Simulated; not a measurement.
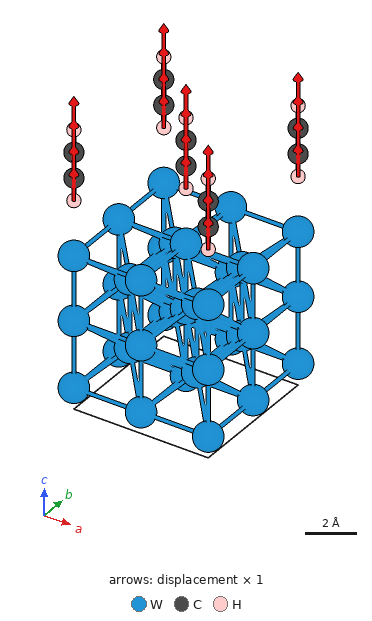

This is a constrained relaxation of a slab of composition HW5C (cut from the Im-3m phase). The starting structure is drawn; red arrows show the displacements, at their true length.

Style: ball-and-stick. Shown: the cell of the calculation, outlined in the plane, without the vacuum (origin shifted), from a free direction.

Case: 2 C2H2 a cell, upright, over a top W site. The slab is the (1 0 0) face of W with C2H2 on it. 8 atoms are held fixed.

The calculation used DFT PBE, scalar-relativistic, plane waves, PAW. (plane-wave cutoff 420 eV; k-point mesh 3 × 3 × 1; occupations gaussian; smearing width 0.1 eV; no spin polarisation; dipole correction; atoms relaxed in a fixed cell; force threshold 0.04 eV/Å; at most 100 steps)

What happened in the run?

Over 10 geometry steps the energy falls by 0.213 eV per cell of the calculation. The largest force component left free by the constraints goes from 0.63 to 0.0035 eV/Å. The largest moves, 1.60 Å, are those of C and H atoms. By element the largest moves are H 1.60 Å, C 1.59 Å. W stays in place. The lattice vectors keep their values. Among the contacts that change: C–H 1.058 → 1.069 Å. Cost: 4.1 min on 4 threads of Arm Neoverse V2 (shared host), peak memory 2.6 GiB.

Limits of the set-up: the periodic images lie only 6.4 Å apart, so the values are limited by the cell's size.
